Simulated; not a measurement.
# Mending a single-point calculation on CoSi$_{2}$

System: CoSi$_{2}$ (Fm-3m, 3 atoms in the cell).
Method of the first run: DFT, PBEsol, plane waves, PAW.

The structure derives from an entry of the Crystallography Open Database. Text and figures count atoms from 1; the logs count them from 0 in places.

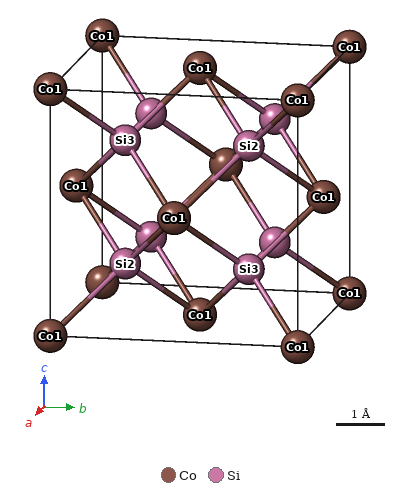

The input geometry (ball-and-stick view of the cell 4 times as large as that of the calculation, set on its symmetry axes, seen slightly off an axis; atoms are numbered from 1 in the order of the input). Near neighbours in the crystal (not all of them lie inside the picture): Co has 8 Si at 2.32 Å; Si has 4 Co at 2.32 Å.

### The input, the first run
```yaml
crystal:
  lattice:
    - [0.0, 2.678, 2.678]
    - [2.678, 0.0, 2.678]
    - [2.678, 2.678, 0.0]
  atoms:
    - { symbol: Co, position: [0.0, 0.0, 0.0] }
    - { symbol: Si, position: [0.75, 0.75, 0.75] }
    - { symbol: Si, position: [0.25, 0.25, 0.25] }
hamiltonian:
  xc: pbesol
  pseudopotentials: { kind: paw }
kpoints:
  mp_grid: { grid: [9, 9, 9] }
  KSPACING: 60
scf:
  occupations: { method: fermi_dirac, width: 0.05 }
  max_iter: 80
output:
  forces: true
  stress: true
  eigenvalues: true
```

Command:
```bash
dft run input.yaml --threads 2 --pin off --max-ram 5632MiB --backend cpu --events-out ev --progress --plain --runs-dir out
```

Hardware: 2 threads of AMD EPYC (Zen 3), 192 GiB of memory available, shared host.

### Output (the first run)
```
Error: YAML parse error: error: line 15 column 3: unknown field `KSPACING`, expected one of mp_grid, list, band_path, initial_grid, further_shifts
  --> <input>:15:3
   |
13 | kpoints:
14 |   mp_grid: { grid: [9, 9, 9] }
15 |   KSPACING: 60
   |   ^ unknown field `KSPACING`, expected one of mp_grid, list, band_path, initial_grid, further_shifts
16 | scf:
17 |   occupations: { method: fermi_dirac, width: 0.05 }
   |
```

### Diagnose this run and give a change of the input that cures it.

A setting was made wrong on purpose: a keyword of another program (`kpoints.KSPACING`). The program refused the input: “YAML parse error: error: line 15 column 3: unknown field `KSPACING`, expected one of mp_grid, list, band_path, initial_grid, further_shifts --> <input>:15:3 | 13 | kpoints: 14 | mp_grid: { grid: [9, 9, 9] } 15 | KSPACING: 60 | ^ unknown field `KSPACING`, expected one of mp_grid, list, band_path, initial_grid, …”

A run of the same system that converges differs from this input as follows (lines with − go, lines with + come):
```diff
-  KSPACING: 60
-  max_iter: 80
```

### Output, shortened to warnings, some set-up lines, iterations and results (the second run)
```
Basis set: ecut = 420 eV, 749 PW (Γ), exchange–correlation on 54×54×54 points (8 copies of the dense FFT grid, shifted against one another)
Symmetry: 48 space group operations
k-points: 35 of 729
Initial density: superposition of atomic densities (neutral atoms: chi_scale 0, normalization atom), corrected by the library's trained network
[...]
SCF iter   1: F=—  HF=-6337.714650 eV  |F-HF|=—  |Δ(HF+E_count)|=         —  Δρ=1.71e-2  dr2=7.79e-2  ethr=1.77e-3  ⟨swp⟩=5.4  Hψ=3122  notcnv=0
SCF iter   2: F=—  HF=-6337.707910 eV  |F-HF|=—  |Δ(HF+E_count)|=   6.74e-3  Δρ=5.55e-3  dr2=1.11e-2  ethr=3.11e-4  ⟨swp⟩=2.0  Hψ=1021  notcnv=0  defer=4
SCF iter   3: F=—  HF=-6337.707128 eV  |F-HF|=—  |Δ(HF+E_count)|=   7.81e-4  Δρ=1.10e-3  dr2=8.97e-4  ethr=4.45e-5  ⟨swp⟩=1.0  Hψ=590  notcnv=0  defer=5
SCF iter   4: F=—  HF=-6337.707175 eV  |F-HF|=—  |Δ(HF+E_count)|=   4.69e-5  Δρ=4.34e-4  dr2=9.99e-5  ethr=3.59e-6  ⟨swp⟩=2.9  Hψ=928  notcnv=0  defer=5
SCF iter   5: F=—  HF=-6337.707175 eV  |F-HF|=—  |Δ(HF+E_count)|=   2.11e-7  Δρ=8.14e-5  dr2=3.03e-6  ethr=4.00e-7  ⟨swp⟩=2.3  Hψ=766  notcnv=0  defer=5
SCF iter   6: F=—  HF=-6337.707177 eV  |F-HF|=—  |Δ(HF+E_count)|=   1.73e-6  Δρ=7.86e-5  dr2=1.18e-6  ethr=1.21e-8  ⟨swp⟩=2.0  Hψ=1020  notcnv=0  defer=5
SCF iter   7: F=-6337.707177 eV  HF=-6337.707177 eV  |F-HF|=6.22e-8  |Δ(HF+E_count)|=   1.28e-7  Δρ=1.88e-5  dr2=9.94e-8  ethr=4.00e-10  ⟨swp⟩=3.9  Hψ=2462  notcnv=0
SCF 1 converged in 7 iterations: F = -6337.707177 eV  dr2 = 9.94e-8
SCF converged after 7 iterations
Free energy (F): -6337.707177 eV
Harris-Foulkes:  -6337.707177 eV  (|F-HF|=6.22e-8)
Internal energy: -6337.696995 eV  (E = F + TS)
E sigma→0 (E₀):  -6337.702086 eV
Entropy (-TS):   -0.010182 eV (-3.394 meV/atom)
Fermi energy:    12.747721 eV
--- Per-component energies (eV) ---
  E_band       = -285.192985
  E_kinetic    = 547.639320
  E_local      = -4097.607698  (includes V_loc(G=0)·N_el)
  E_nonlocal   = 503.472450
  E_hartree    = 1780.642437
  E_xc         = -272.055135
  E_vxc        = -304.875004  (∫ρ·V_xc dr)
  E_paw        = -2481.553603  (= ΣΔE_a)
  E_vpaw       = -495.081249  (= ΣTr[D̂ρ^β])
  E_aug_tail   = 0.000131  (compensation charges beyond the density's cutoff)
  E_ewald      = -2318.486437
  E_core_change = 0.251541  (= ΣΔE_core)
  E_smearing   = -0.010182  (= −TS)
  E_closure    = -0.000000  (closes the sum)
  Σ components = -6337.707177   (vs F -6337.707177, Δ=0.00e0)
--- Forces (eV/Å), atoms counted from 1 ---
  atom   1  Co    -0.00000000     0.00000000    -0.00000000
  atom   2  Si     0.00000000     0.00000000     0.00000000
  atom   3  Si     0.00000000    -0.00000000     0.00000000
  max |Σ_I F_I| component: 5.55e-17 eV/Å
--- Stress (GPa, compression-positive) ---
       -4.446543      -0.000000       0.000000
        0.000000      -4.446543      -0.000000
        0.000000       0.000000      -4.446543
  P = ⅓ Tr σ = -4.4465 GPa (-44.465 kbar)
```

### The two runs side by side

| quantity | the first run | the second run |
| --- | --- | --- |
| outcome | refused | converged |
| free energy per atom (eV) | – | −2112.5691 |
| gap on the mesh (eV) | – | 0.00 |
| pressure (GPa) | – | −4.45 |
| volume per atom (Å³) | – | 12.80 |
| largest force (eV/Å) | – | 0.000 |
| SCF iterations | – | 7 |
| irreducible k-points | – | 35 |
| plane waves at Γ | – | 749 |

Notes on the second run: The run has no spin polarisation, so a magnetic state may lie lower.
